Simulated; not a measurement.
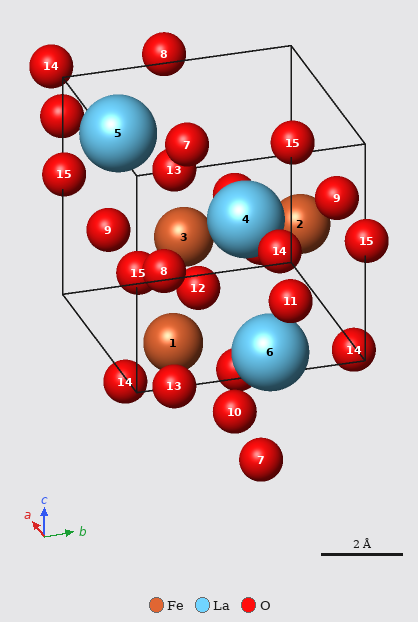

**Figure 1.** The structure (spheres-only view of the cell of the calculation, seen at an oblique angle; bonded neighbours outside the cell are drawn too; atoms are numbered from 1 in the order of the input). An atom can appear more than once, as a periodic image.

Density-of-states calculation of LaFeO3 (part 1 of 3)

LaFeO3 (disordered cell, 15 atoms in the cell), computed with DFT PBE, scalar-relativistic, plane waves, PAW, spin-polarised.

The structure derives from a Materials Project entry. It belongs to a series of runs on one base structure; here: the glass on a finer mesh. Figures and captions count atoms from 1; the log counts them from 0 in places.

The input
```yaml
crystal:
  lattice:
    - [5.9821173617, 0.0, 0.0]
    - [0.0, 5.9821173617, 0.0]
    - [0.0, 0.0, 5.9821173617]
  atoms:
    - { symbol: Fe, position: [0.0531600444, 0.1775044165, 0.1794708734], spin: 3.01 }
    - { symbol: Fe, position: [0.1765767905, 0.7740967856, 0.5845286762], spin: 2.24 }
    - { symbol: Fe, position: [0.1808879567, 0.2658407441, 0.5976489733], spin: 0.5 }
    - { symbol: La, position: [0.6687804499, 0.6949185745, 0.3939789661] }
    - { symbol: La, position: [0.6041681686, 1.1152074092, 0.9050614997] }
    - { symbol: La, position: [0.1472635876, 0.6328317171, 0.0265054695] }
    - { symbol: O, position: [0.9774768652, 0.5375276883, 0.622163957] }
    - { symbol: O, position: [0.811159367, 0.3830095795, 0.1368161731], spin: 0.25 }
    - { symbol: O, position: [0.3866481428, 0.0018502806, 0.5752350265] }
    - { symbol: O, position: [0.387202504, 0.5548993891, 0.6553439275] }
    - { symbol: O, position: [0.4599221399, 0.8231510387, 0.0927482454] }
    - { symbol: O, position: [0.2564933063, 0.3529923776, 0.3149081498] }
    - { symbol: O, position: [0.1989718732, 0.2294212539, 0.905167224], spin: 0.12 }
    - { symbol: O, position: [0.8989168764, 0.9177998741, 0.1091409075], spin: 0.12 }
    - { symbol: O, position: [0.9662111123, -0.0039930283, 0.5688956221], spin: 0.12 }
basis:
  ecutwfc: 420
kpoints:
  mp_grid: { grid: [2, 2, 2] }
hamiltonian:
  xc: pbe
scf:
  occupations: { method: gaussian, width: 0.05 }
  lower_state_search: "off"
  n_extra_bands: 105
output:
  forces: true
  stress: true
  eigenvalues: true
  populations: true
  dos: { projected: true, de: 0.05 }
  bader: true
  write_density: true
  write_potential: true
  elf: true
  volumetric_format: npy
magnetization:
  spin_polarized: true
checkpoint:
  read: start.run
  write: ck
  compress: false
  write_wavefunctions: false
  write_every: 100000
```

Command:
```bash
dft run input.yaml --threads 8 --pin off --max-ram 14336MiB --backend cpu --events-out ev --progress --plain --runs-dir out
```

The program's output
```
Warning: checkpoint.read: spin seed differs: saved 9d2ea4bea0b6…, current 372c741742e9…; the loaded state replaces the seed-built initial guess (but the starting_ns of a DFT+U solve that opens without the state's occupation matrices), so the run may converge into the producing seed's basin, or, where the symmetry group that follows from this deck's starting moments and starting_ns does not hold the saved magnetisation, lose that magnetisation at its first build. Where atoms have moved since the state was saved, this difference can also decide whether moments are moved with them. A self-consistent run of this deck without the state starts from its starting moments and, under a DFT+U term, its starting_ns
La: projections on atomic orbitals take those of the free atom [Kr 4d10] 4f0 5s2 5p6 5d1 6s2, of charge +0.00 (hamiltonian.pseudopotentials.projection_atoms); the dataset's partial waves leave at most 1.9e-5 of an orbital's norm unspanned inside its sphere
scf.n_extra_bands = 105 over 68 filled bands (N_el = 135.0): the run solves 173 bands
Engine: dft, x86_64-unknown-linux-gnu
Pseudopotentials: kind: paw
Pseudopotential: Fe, paw, valence charge 16, recommended cutoff 420 eV (normal), Fe.paw
Pseudopotential: La, paw, valence charge 11, recommended cutoff 420 eV (normal), La.paw
Pseudopotential: O, paw, valence charge 6, recommended cutoff 420 eV (normal), O.paw
Functional definition: PBE
  parameter kappa = 0.804
  parameter beta = 0.06672455060314922
  exchange = pbe_x(kappa = kappa, mu = beta*pi^2/3)
  correlation = pbe_c(beta = beta)
Crystal: 15 atoms, lattice volume = 214.074 Å³
Basis set: ecut = 420 eV, 4139 PW (Γ), exchange–correlation on 80×80×80 points (8 copies of the dense FFT grid, shifted against one another)
Bands: 173, of which v1, the nominal top of the filled ones, is band 68 counted from 1 (67 counted from 0)
Symmetry: 1 space group operations
Space group: P1 (ITA 1), of the structure as read, at distance tolerance 6.0e-5 Å
Magnetic group: BNS 1.1 (UNI 1), of the structure as read, at distance tolerance 6.0e-5 Å
k-points: 8
Non-local potential: Fe, projectors of the file, l = 0: 3, l = 1: 2, l = 2: 3, l = 3: 1
Non-local potential: La, projectors of the file, l = 0: 3, l = 1: 2, l = 2: 2, l = 3: 3
Non-local potential: O, projectors of the file, l = 0: 2, l = 1: 2, l = 2: 1
PAW form: soft (Blöchl's): semilocal exchange-correlation on the pseudo side does not see the compensation charge
PAW one-centre angular grid: Fe, 590 points (default); XC on 64 Gauss nodes
PAW one-centre angular grid: La, 590 points (default); XC on 64 Gauss nodes
PAW one-centre angular grid: O, 110 points (default); XC on 64 Gauss nodes
Initial density: read from a saved state, or passed on in memory by an earlier SCF of this step, an earlier step, the calling program or the single point that the run made first
Stability of the state it starts from, as read at its close in the collinear treatment: not read negative (Ritz values of 1 − χ₀K, real part plus size of imaginary part, from 0.46 to 12, by its mixing steps under no symmetry); its run was given moments
Starting moments: Σ|m| = 6.36 μB on 7 of 15 sites; this step starts from the density that it was given
Initial wavefunctions: pseudopotential atomic-orbital guess
Functional: x = pbe(κ = 0.804, μ = 0.2195149727645171), c = pbe(β = 0.06672455060314922)
iter 1 solved again at ethr=2.04e-4 eV; its pass at ethr=3.10e-3 eV (dr2=2.76e-1 eV) is discarded
SCF iter   1: F=—  HF=-37308.456155 eV  |F-HF|=—  |Δ(HF+E_count)|=         —  Δρ=1.18e-2 (↑7.53e-3 ↓1.18e-2)  dr2=2.74e-1  dr2_m=8.22e-2  M=7.202 μB ∫|m|=7.499 μB  β_m=0.30  ethr=2.04e-4  ⟨swp⟩=9.0  Hψ=17107  notcnv=0  defer=1
preconditioner: auto → Kerker (q_TF=auto, 2.527 Å⁻¹)  [metal: Δε(μ)=0.025 eV  Ē_g=20.039 eV  σ=0.050 eV  W_gap=0.28  n_scr=56 (ndim 8)  ℏωp=26.0 eV  f_vac=0.083  D(μ)=4.56/eV (n_scr^D=26)]
spin=Collinear: Kerker preconditioning applied to the charge; magnetization (m = ρ↑ − ρ↓) channel mixes plain (no charge-response kernel on spin).
SCF iter   2: F=—  HF=-37308.484670 eV  |F-HF|=—  |Δ(HF+E_count)|=   2.85e-2  Δρ=1.47e-2 (↑8.86e-3 ↓1.47e-2)  dr2=9.38e-1  dr2_m=7.74e-2  M=7.368 μB ∫|m|=7.630 μB  β_m=0.19  ethr=2.03e-4  ⟨swp⟩=2.0  Hψ=3314  notcnv=0  defer=1110  recentre
SCF iter   3: F=—  HF=-37308.479604 eV  |F-HF|=—  |Δ(HF+E_count)|=   5.07e-3  Δρ=1.41e-2 (↑7.74e-3 ↓1.41e-2)  dr2=7.48e-1  dr2_m=7.15e-2  M=7.155 μB ∫|m|=7.467 μB  β_m=0.06  ethr=2.03e-4  ⟨swp⟩=3.5  Hψ=1639  notcnv=0  defer=1110
SCF iter   4: F=—  HF=-37308.461279 eV  |F-HF|=—  |Δ(HF+E_count)|=   1.83e-2  Δρ=6.71e-3 (↑4.37e-3 ↓6.71e-3)  dr2=4.71e-2  dr2_m=3.71e-2  M=7.296 μB ∫|m|=7.577 μB  β_m=0.07  ethr=2.03e-4  ⟨swp⟩=2.0  Hψ=3286  notcnv=0  defer=131
SCF iter   5: F=—  HF=-37308.471768 eV  |F-HF|=—  |Δ(HF+E_count)|=   1.05e-2  Δρ=4.09e-3 (↑3.08e-3 ↓4.09e-3)  dr2=1.84e-2  dr2_m=1.84e-2  M=7.346 μB ∫|m|=7.621 μB  β_m=0.17  ethr=3.49e-5  ⟨swp⟩=2.0  Hψ=1335  notcnv=0  defer=131
SCF iter   6: F=—  HF=-37308.482887 eV  |F-HF|=—  |Δ(HF+E_count)|=   1.11e-2  Δρ=1.90e-3 (↑1.90e-3 ↓1.57e-3)  dr2=4.97e-3  dr2_m=4.37e-3  M=7.406 μB ∫|m|=7.678 μB  β_m=0.30  ethr=1.36e-5  ⟨swp⟩=2.0  Hψ=2353  notcnv=0  defer=131
SCF iter   7: F=—  HF=-37308.485172 eV  |F-HF|=—  |Δ(HF+E_count)|=   2.28e-3  Δρ=1.60e-3 (↑1.23e-3 ↓1.60e-3)  dr2=3.88e-3  dr2_m=3.00e-3  M=7.454 μB ∫|m|=7.723 μB  β_m=0.62  ethr=3.68e-6  ⟨swp⟩=2.3  Hψ=2152  notcnv=0  defer=131
SCF iter   8: F=—  HF=-37308.487609 eV  |F-HF|=—  |Δ(HF+E_count)|=   2.44e-3  Δρ=2.42e-3 (↑1.02e-3 ↓2.42e-3)  dr2=1.66e-2  dr2_m=3.19e-3  M=7.497 μB ∫|m|=7.763 μB  β_m=0.57  ethr=2.87e-6  ⟨swp⟩=2.0  Hψ=2163  notcnv=0  defer=131  recentre
SCF iter   9: F=—  HF=-37308.487912 eV  |F-HF|=—  |Δ(HF+E_count)|=   3.02e-4  Δρ=1.81e-3 (↑6.35e-4 ↓1.81e-3)  dr2=9.83e-3  dr2_m=1.71e-3  M=7.518 μB ∫|m|=7.782 μB  β_m=0.82  ethr=2.87e-6  ⟨swp⟩=2.0  Hψ=2236  notcnv=0  defer=131
SCF iter  10: F=—  HF=-37308.488604 eV  |F-HF|=—  |Δ(HF+E_count)|=   6.92e-4  Δρ=1.47e-3 (↑6.82e-4 ↓1.47e-3)  dr2=4.95e-3  dr2_m=1.47e-3  M=7.552 μB ∫|m|=7.810 μB  β_m=0.91  ethr=2.87e-6  ⟨swp⟩=2.0  Hψ=1734  notcnv=0  defer=131
SCF iter  11: F=—  HF=-37308.490025 eV  |F-HF|=—  |Δ(HF+E_count)|=   1.42e-3  Δρ=2.49e-3 (↑5.60e-4 ↓2.49e-3)  dr2=1.70e-2  dr2_m=2.71e-3  M=7.585 μB ∫|m|=7.841 μB  β_m=0.14  ethr=2.87e-6  ⟨swp⟩=2.0  Hψ=2697  notcnv=0  defer=499  recentre
SCF iter  12: F=—  HF=-37308.488853 eV  |F-HF|=—  |Δ(HF+E_count)|=   1.17e-3  Δρ=8.23e-4 (↑6.93e-4 ↓8.23e-4)  dr2=1.34e-3  dr2_m=7.42e-4  M=7.557 μB ∫|m|=7.814 μB  β_m=0.56  ethr=2.87e-6  ⟨swp⟩=1.8  Hψ=2014  notcnv=0  defer=733
SCF iter  13: F=—  HF=-37308.490570 eV  |F-HF|=—  |Δ(HF+E_count)|=   1.72e-3  Δρ=1.93e-3 (↑9.57e-4 ↓1.93e-3)  dr2=1.02e-2  dr2_m=2.31e-3  M=7.677 μB ∫|m|=7.923 μB  β_m=0.61  ethr=9.96e-7  ⟨swp⟩=2.0  Hψ=2923  notcnv=0  defer=1153  recentre
SCF iter  14: F=—  HF=-37308.490482 eV  |F-HF|=—  |Δ(HF+E_count)|=   8.85e-5  Δρ=1.19e-3 (↑6.26e-4 ↓1.19e-3)  dr2=1.92e-3  dr2_m=1.26e-3  M=7.666 μB ∫|m|=7.914 μB  β_m=0.35  ethr=9.96e-7  ⟨swp⟩=1.8  Hψ=1751  notcnv=0  defer=1400
SCF iter  15: F=—  HF=-37308.491724 eV  |F-HF|=—  |Δ(HF+E_count)|=   1.24e-3  Δρ=1.63e-3 (↑8.17e-4 ↓1.63e-3)  dr2=8.66e-3  dr2_m=1.44e-3  M=7.750 μB ∫|m|=7.993 μB  β_m=0.36  ethr=9.96e-7  ⟨swp⟩=2.0  Hψ=2271  notcnv=0  defer=1400  recentre
SCF iter  16: F=—  HF=-37308.491823 eV  |F-HF|=—  |Δ(HF+E_count)|=   9.85e-5  Δρ=6.42e-4 (↑2.98e-4 ↓6.42e-4)  dr2=5.36e-4  dr2_m=3.68e-4  M=7.754 μB ∫|m|=7.999 μB  β_m=0.26  ethr=9.96e-7  ⟨swp⟩=2.0  Hψ=2090  notcnv=0  defer=1400
SCF iter  17: F=—  HF=-37308.492315 eV  |F-HF|=—  |Δ(HF+E_count)|=   4.92e-4  Δρ=7.17e-4 (↑7.17e-4 ↓5.33e-4)  dr2=1.90e-3  dr2_m=2.80e-4  M=7.862 μB ∫|m|=8.106 μB  β_m=0.59  ethr=3.97e-7  ⟨swp⟩=2.2  Hψ=2366  notcnv=0  defer=1400
SCF iter  18: F=—  HF=-37308.492165 eV  |F-HF|=—  |Δ(HF+E_count)|=   1.50e-4  Δρ=3.61e-4 (↑3.61e-4 ↓3.18e-4)  dr2=4.95e-4  dr2_m=7.44e-5  M=7.782 μB ∫|m|=8.027 μB  β_m=0.63  ethr=3.97e-7  ⟨swp⟩=2.1  Hψ=3018  notcnv=0  defer=1398
SCF iter  19: F=—  HF=-37308.492365 eV  |F-HF|=—  |Δ(HF+E_count)|=   2.01e-4  Δρ=4.08e-4 (↑4.08e-4 ↓2.65e-4)  dr2=3.74e-4  dr2_m=1.33e-4  M=7.869 μB ∫|m|=8.113 μB  β_m=0.74  ethr=3.66e-7  ⟨swp⟩=2.3  Hψ=2343  notcnv=0  defer=1398
SCF iter  20: F=—  HF=-37308.492428 eV  |F-HF|=—  |Δ(HF+E_count)|=   6.32e-5  Δρ=2.93e-4 (↑2.17e-4 ↓2.93e-4)  dr2=1.10e-4  dr2_m=8.51e-5  M=7.859 μB ∫|m|=8.104 μB  β_m=0.65  ethr=2.77e-7  ⟨swp⟩=1.9  Hψ=1788  notcnv=0  defer=1392
SCF iter  21: F=—  HF=-37308.492446 eV  |F-HF|=—  |Δ(HF+E_count)|=   1.81e-5  Δρ=2.24e-4 (↑1.58e-4 ↓2.24e-4)  dr2=1.56e-4  dr2_m=3.30e-5  M=7.855 μB ∫|m|=8.100 μB  β_m=0.51  ethr=8.18e-8  ⟨swp⟩=2.0  Hψ=2168  notcnv=0  defer=1392
SCF iter  22: F=—  HF=-37308.492454 eV  |F-HF|=—  |Δ(HF+E_count)|=   7.22e-6  Δρ=9.37e-5 (↑7.55e-5 ↓9.37e-5)  dr2=3.66e-5  dr2_m=5.90e-6  M=7.849 μB ∫|m|=8.094 μB  β_m=0.75  ethr=8.18e-8  ⟨swp⟩=2.0  Hψ=1543  notcnv=0  defer=1392
SCF iter  23: F=—  HF=-37308.492449 eV  |F-HF|=—  |Δ(HF+E_count)|=   4.38e-6  Δρ=5.56e-5 (↑3.60e-5 ↓5.56e-5)  dr2=1.10e-5  dr2_m=1.99e-6  M=7.847 μB ∫|m|=8.092 μB  β_m=0.88  ethr=2.71e-8  ⟨swp⟩=1.5  Hψ=2007  notcnv=0  defer=1398
SCF iter  24: F=—  HF=-37308.492453 eV  |F-HF|=—  |Δ(HF+E_count)|=   4.08e-6  Δρ=2.86e-5 (↑2.69e-5 ↓2.86e-5)  dr2=2.97e-6  dr2_m=7.23e-7  M=7.847 μB ∫|m|=8.092 μB  β_m=0.94  ethr=8.18e-9  ⟨swp⟩=2.0  Hψ=2174  notcnv=0  defer=1398
SCF iter  25: F=—  HF=-37308.492458 eV  |F-HF|=—  |Δ(HF+E_count)|=   4.52e-6  Δρ=6.90e-5 (↑2.90e-5 ↓6.90e-5)  dr2=1.53e-5  dr2_m=1.84e-6  M=7.846 μB ∫|m|=8.092 μB  β_m=0.94  ethr=2.20e-9  ⟨swp⟩=2.1  Hψ=2271  notcnv=0  defer=1398
SCF iter  26: F=—  HF=-37308.492458 eV  |F-HF|=—  |Δ(HF+E_count)|=   5.90e-7  Δρ=3.55e-5 (↑2.33e-5 ↓3.55e-5)  dr2=4.91e-6  dr2_m=5.25e-7  M=7.846 μB ∫|m|=8.091 μB  β_m=0.85  ethr=2.20e-9  ⟨swp⟩=2.0  Hψ=2269  notcnv=0  defer=1398
SCF iter  27: F=—  HF=-37308.492461 eV  |F-HF|=—  |Δ(HF+E_count)|=   2.57e-6  Δρ=8.02e-5 (↑3.67e-5 ↓8.02e-5)  dr2=2.42e-5  dr2_m=2.59e-6  M=7.846 μB ∫|m|=8.092 μB  β_m=0.70  ethr=2.20e-9  ⟨swp⟩=2.0  Hψ=2252  notcnv=0  defer=1398  recentre
SCF iter  28: F=—  HF=-37308.492461 eV  |F-HF|=—  |Δ(HF+E_count)|=   2.44e-7  Δρ=4.33e-5 (↑2.40e-5 ↓4.33e-5)  dr2=8.23e-6  dr2_m=6.79e-7  M=7.846 μB ∫|m|=8.092 μB  β_m=0.68  ethr=2.20e-9  ⟨swp⟩=2.0  Hψ=2254  notcnv=0  defer=1398
SCF iter  29: F=—  HF=-37308.492462 eV  |F-HF|=—  |Δ(HF+E_count)|=   2.83e-7  Δρ=2.59e-5 (↑1.28e-5 ↓2.59e-5)  dr2=2.63e-6  dr2_m=2.60e-7  M=7.845 μB ∫|m|=8.092 μB  β_m=0.69  ethr=2.20e-9  ⟨swp⟩=2.0  Hψ=2296  notcnv=0  defer=1398
SCF iter  30: F=—  HF=-37308.492462 eV  |F-HF|=—  |Δ(HF+E_count)|=   2.81e-7  Δρ=2.50e-5 (↑9.12e-6 ↓2.50e-5)  dr2=1.96e-6  dr2_m=2.66e-7  M=7.845 μB ∫|m|=8.092 μB  β_m=0.64  ethr=1.95e-9  ⟨swp⟩=2.0  Hψ=1616  notcnv=0  defer=1398
SCF iter  31: F=—  HF=-37308.492462 eV  |F-HF|=—  |Δ(HF+E_count)|=   3.48e-7  Δρ=1.32e-5 (↑6.34e-6 ↓1.32e-5)  dr2=4.16e-7  dr2_m=1.18e-7  M=7.845 μB ∫|m|=8.092 μB  β_m=0.82  ethr=1.45e-9  ⟨swp⟩=2.0  Hψ=2227  notcnv=0  defer=1398
SCF iter  32: F=—  HF=-37308.492462 eV  |F-HF|=—  |Δ(HF+E_count)|=   2.12e-7  Δρ=2.10e-5 (↑5.57e-6 ↓2.10e-5)  dr2=1.27e-6  dr2_m=1.98e-7  M=7.845 μB ∫|m|=8.092 μB  β_m=0.91  ethr=3.08e-10  ⟨swp⟩=2.0  Hψ=2252  notcnv=0  defer=1398  recentre
SCF iter  33: F=—  HF=-37308.492462 eV  |F-HF|=—  |Δ(HF+E_count)|=   6.87e-8  Δρ=1.18e-5 (↑5.91e-6 ↓1.18e-5)  dr2=5.22e-7  dr2_m=5.59e-8  M=7.845 μB ∫|m|=8.092 μB  β_m=0.80  ethr=3.08e-10  ⟨swp⟩=2.0  Hψ=2233  notcnv=0  defer=1398
SCF iter  34: F=—  HF=-37308.492462 eV  |F-HF|=—  |Δ(HF+E_count)|=   3.47e-9  Δρ=7.05e-6 (↑3.64e-6 ↓7.05e-6)  dr2=2.02e-7  dr2_m=1.53e-8  M=7.845 μB ∫|m|=8.092 μB  β_m=0.63  ethr=3.08e-10  ⟨swp⟩=2.0  Hψ=1762  notcnv=0  defer=1398
SCF iter  35: F=-37308.492462 eV  HF=-37308.492462 eV  |F-HF|=6.13e-8  |Δ(HF+E_count)|=   6.65e-9  Δρ=4.03e-6 (↑2.13e-6 ↓4.03e-6)  dr2=6.96e-8  dr2_m=6.58e-9  M=7.845 μB ∫|m|=8.092 μB  ethr=7.41e-11  ⟨swp⟩=13.2  Hψ=20432  notcnv=0
SCF 1 converged in 35 iterations: F = -37308.492462 eV  dr2 = 6.96e-8
  greatest PAW one-centre occupation: 1.003 electrons in one spin orbital (limit 2), on the Fe atom at site 0 (counted from 0), in its partial waves of l = 1
```

Time and hardware: the PBE single point behind this (15 atoms in its input) took 18 s of wall time on 8 threads of Intel Xeon 6975P-C (Granite Rapids), with a peak memory of 1.5 GiB. The host was shared with other jobs. The program was a development build.
